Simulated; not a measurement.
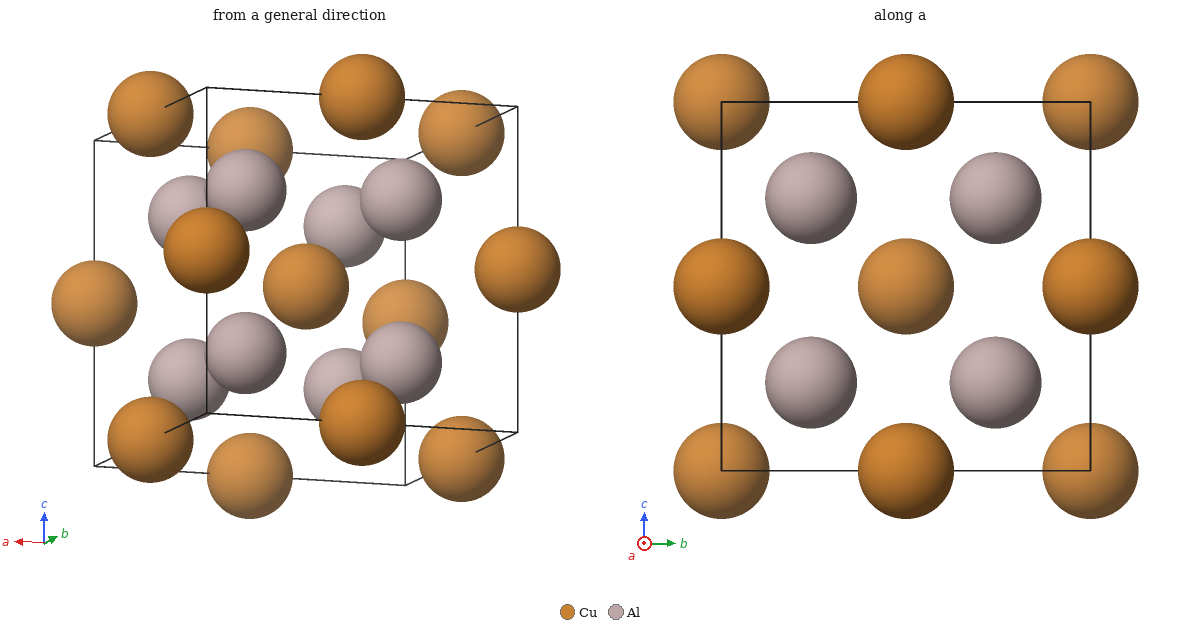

The crystal in a spheres-only representation, seen from a general direction and along the a axis. The frame is the drawn cell (a repeat of the simulation cell); atoms at its boundary are shown with their periodic copies.

Q: What ratio of elements does the structure have?

A: Al₂Cu. The cell holds 8 Al, 4 Cu, counting shared atoms by their share.

Q: What is the undistorted parent?

A: It is a distorted form of a face-centred cubic structure, space group Fm-3m (No. 225) within 0.45 Å: antifluorite.

It goes back to a structure listed in the Materials Project. The cell was then strained or its atoms displaced on purpose. A calculation with the program used it as input.

At this level of theory the cell isn't at rest (force components up to 1.3 eV/Å), so its distances can differ from those at equilibrium, the more so the softer the solid.

Cost: the PBEsol single point behind this (3 atoms in its input) took 95 s (wall time) on one thread of Arm Neoverse N1, with a peak memory of 0.92 GiB. The host was shared, so the time is rough. The program was a development build.
